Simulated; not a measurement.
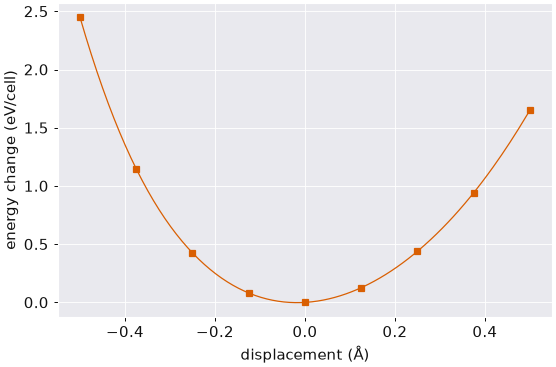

The picture above shows the energy change against displacement for SnO, space group Pmn2_1 (No. 31).

Starting cell:
```xyz
4
Lattice="3.3550 0.0000 0.0000 0.0000 5.6741 0.0000 0.0000 0.0000 4.2220" Properties=species:S:1:pos:R:3 pbc="T T T"
Sn    0.0000    1.3159    2.1665
Sn    1.6775    4.3582    0.0555
O     0.0000    5.0570    3.1110
O     1.6775    0.6171    1.0000
```

Computed with an electronic-structure code: all atoms of one element of a crystal moved along a line, all else fixed, by plane-wave density functional theory with PAW datasets, free energies less that of the undisturbed cell, pressure positive in compression; scalar-relativistic. Level: r2SCAN, no spin polarisation.

```json
{"setting": "wave cutoff", "value": "500 eV"}
{"setting": "k mesh", "value": "8×6×6"}
{"setting": "occupations", "value": "Gaussian"}
{"setting": "smearing width", "value": "0.05 eV"}
{"setting": "k shift", "value": "(0, 0, 0) (mesh steps)"}
{"setting": "start", "value": "as given"}
{"setting": "moved element", "value": "Sn"}
{"setting": "direction", "value": "(0.5774, 0.5774, 0.5774) (Cartesian unit vector)"}
```

From this curve and the settings, what does the calculation give for the force along the direction (sum over moved atoms), pressure and gap on the k mesh at the same points?

The force along the direction (sum over moved atoms) falls from 13.5 eV/Å at displacement −0.500 Å to −6.6 eV/Å at 0.500 Å, and changes sign near −0.02 Å. The pressure goes from 15.1 GPa at displacement −0.500 Å to 0.7 GPa at 0.500 Å, not monotonically, with a low of −3.7 GPa at 0.125 Å, and changes sign near −0.17 Å and 0.46 Å. The gap on the k mesh stays open and runs from 1.139 eV at displacement −0.500 Å to 0.543 eV at 0.500 Å, with its largest value, 1.712 eV, at 0.000 Å.

```
displacement (Å)  force along the direction (sum over moved atoms) (eV/Å)  pressure (GPa)  gap on the k mesh (eV)
          -0.500                                                     13.5            15.1                   1.139
          -0.375                                                      7.7             7.2                   1.415
          -0.250                                                      4.1             2.0                   1.621
          -0.125                                                      1.6            -1.3                   1.703
           0.000                                                     -0.2            -3.1                   1.712
           0.125                                                     -1.8            -3.7                   1.634
           0.250                                                     -3.2            -3.3                   1.471
           0.375                                                     -4.8            -1.8                   1.007
           0.500                                                     -6.6             0.7                   0.543
```

Limits of the calculation: reference crystal is not relaxed.

Time and hardware: 9 of the runs behind this (r2SCAN single point; inputs of 4 atoms) took 36 s to 2.2 min of wall time each (median 96 s), on 1 to 2 threads of Intel Xeon at 2.5 GHz (Skylake/Cascade Lake). Launch command of the longest: `dft run input.yaml --threads 1 --pin off --max-ram 2560MiB --backend cpu --events-out ev --progress --plain --runs-dir out`. The hosts were shared, so the times are rough. The program was a development build.
